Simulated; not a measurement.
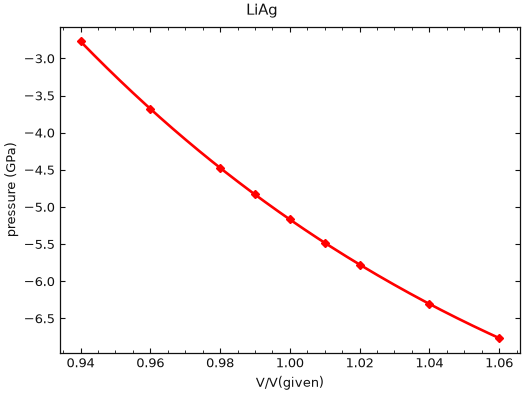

The figure shows the pressure against V/V(given) for LiAg, space group Pm-3m (No. 221).

Cell as given: a = 3.168 Å, b = 3.168 Å, c = 3.168 Å, α = 90.00°, β = 90.00°, γ = 90.00°; 2 atoms.

Method: periodic Kohn-Sham DFT of a crystal at fixed atoms, scaled to the stated factor times the given cell; pressure positive in compression. Level: LDA.

method frozen-core PAW; relativity scalar; k mesh 13×13×13; occupations Fermi–Dirac; smearing width 0.05 eV; wave cutoff 420 eV; PAW set soft_2.

V(given) is 15.90 Å³/atom.

### What does the pressure do across the range?

It falls from −2.770 GPa at V/V(given) 0.94 to −6.764 GPa at 1.06.

Caveats: PAW files made with PBE; the volumes run don't bracket the minimum of the energy, so any equilibrium value is extrapolated.

The computed values:

```tsv
V/V(given)	pressure (GPa)
0.94	-2.770
0.96	-3.677
0.98	-4.472
0.99	-4.831
1.00	-5.167
1.01	-5.481
1.02	-5.774
1.04	-6.304
1.06	-6.764
```

Run times: 9 timed runs behind this (inputs of 2 atoms) took 2.9 to 11 s of wall time each (median 3 s), on one thread of Arm Neoverse V2. The hosts were shared with other jobs. The program was a development build.
